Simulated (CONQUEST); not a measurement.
**A series of single points on NbRh**

System: NbRh (Pmma, 4 atoms in the cell).
Method: Kohn-Sham DFT of a periodic cell, PBE, PseudoDojo NC PBE, no spin polarisation (CONQUEST 1.3).

The 7 runs differ only in the geometry, by an even scaling of the cell at fixed fractional positions. The structure derives from an entry of the Crystallography Open Database.

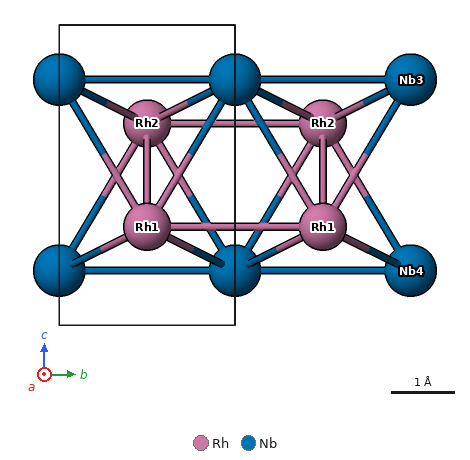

Figure 1. The structure of run 4 (ball-and-stick view of the cell of the calculation, set on other vectors, repeated 1 × 2 × 1, along the a axis; atoms are numbered from 1 in the order of the input).

## Input of run 4
```
IO.Title NbRh
IO.Coordinates coords.dat
IO.FractionalAtomicCoords T
IO.Iprint 2
IO.Iprint_init 1
General.NumberOfSpecies 2
General.PseudopotentialType hamann
AtomMove.TypeOfRun static
AtomMove.FullStress T
Grid.PointsAlongX 32
Grid.PointsAlongY 48
Grid.PointsAlongZ 48
DM.SolutionMethod diagon
Diag.MPMesh T
Diag.GammaCentred T
Diag.MPMeshX 8
Diag.MPMeshY 5
Diag.MPMeshZ 5
Diag.kT 0.00183747
minE.SCTolerance 1e-6
SC.MaxIters 100
IO.AtomChargeOutput T
%block ChemicalSpeciesLabel
1 102.910 Rh
2 92.910 Nb
%endblock
```

Command:
```bash
OMP_NUM_THREADS=1 Conquest
```

Lattice vectors (Å) and fractional positions of run 4:
```
   2.813000    0.000000    0.000000
   0.000000    4.510000    0.000000
   0.000000    0.000000    4.808000
Rh  0.500000  0.750000  0.672000
Rh  0.500000  0.250000  0.328000
Nb  0.000000  0.750000  0.182000
Nb  0.000000  0.250000  0.818000
```

Run 6 has the same physical settings and fractional positions; its lattice vectors (Å) are:
```
   2.850017    0.000000    0.000000
   0.000000    4.569349    0.000000
   0.000000    0.000000    4.871270
```

## Results, with one run withheld

| run | volume per atom (Å³) | free energy per atom, from the lowest run given (meV) | pressure (GPa) |
| --- | --- | --- | --- |
| 1 | 14.334 | 154.81 | 32.20 |
| 2 | 14.639 | 100.35 | 25.16 |
| 3 | 14.944 | 59.12 | 18.45 |
| 4 | 15.249 | 29.68 | 12.62 |
| 5 | 15.554 | 10.75 | 7.50 |
| 6 | 15.859 | ? | ? |
| 7 | 16.164 | 0.00 | −1.50 |

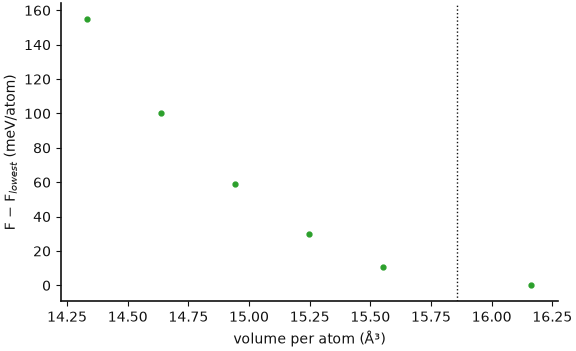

Figure 2. Free energy per atom of the runs given; the dotted line marks run 6.

Fit the runs given and predict run 6.

A cubic polynomial in V^(−2/3) (the Birch–Murnaghan form), fitted to the 6 runs given, misses them by under 0.01 meV per atom. With x = V^(−2/3) − 0.16349 Å⁻², it reads F = 40.093 + 12864 x + 1.0394e+06 x² + 3.1094e+06 x³ (meV per atom). At run 6 it gives 1.19 meV per atom, and the run itself gives 0.90. The slope of the fit gives a pressure −dF/dV of 2.74 GPa there, and the run prints 2.86 GPa. The two needn't agree exactly: the fit is approximate, and the printed stress carries an error of its own. The fit has its minimum at 16.057 Å³ per atom, where V d²F/dV² gives 215 GPa. Cell shape and fractional positions are held, so this is the stiffness under even scaling; the relaxed bulk modulus wasn't computed.

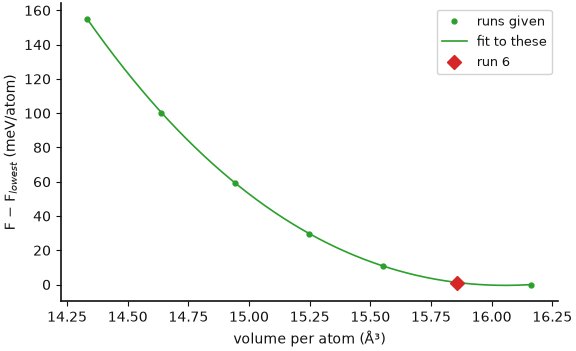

Figure 3. The fit and the withheld run.

## Some lines of the output (run 6)
```
[...]
          DFT Total Energy                 :      -359.150423058974809 Ha
          Free Energy (E-TS)               :      -359.159764948240820 Ha
          DFT Total Energy                 :      -359.157681213333149 Ha
          Free Energy (E-TS)               :      -359.159683456909022 Ha
          DFT Total Energy                 :      -359.158227602809177 Ha
          Free Energy (E-TS)               :      -359.159682593583170 Ha
          DFT Total Energy                 :      -359.158231482547308 Ha
          Free Energy (E-TS)               :      -359.159682417015006 Ha
          DFT Total Energy                 :      -359.158233023530386 Ha
          Free Energy (E-TS)               :      -359.159682677956141 Ha
          DFT Total Energy                 :      -359.158233482162814 Ha
      | Free Energy as E-TS      =      -359.159682677956141 Ha
      |* DFT total energy        =      -359.158233482162814 Ha
    force: Average pressure:      2.85576795 GPa
```

Notes: With a small basis of atomic orbitals these values can differ much from converged plane-wave results.

Time and hardware: 7 timed runs behind this (PBE equation of state) took 2.8 to 3.5 min of wall time each (median 3 min), on one thread of AMD EPYC 7R13 (Zen 3). The hosts were shared with other jobs, which can slow a run.
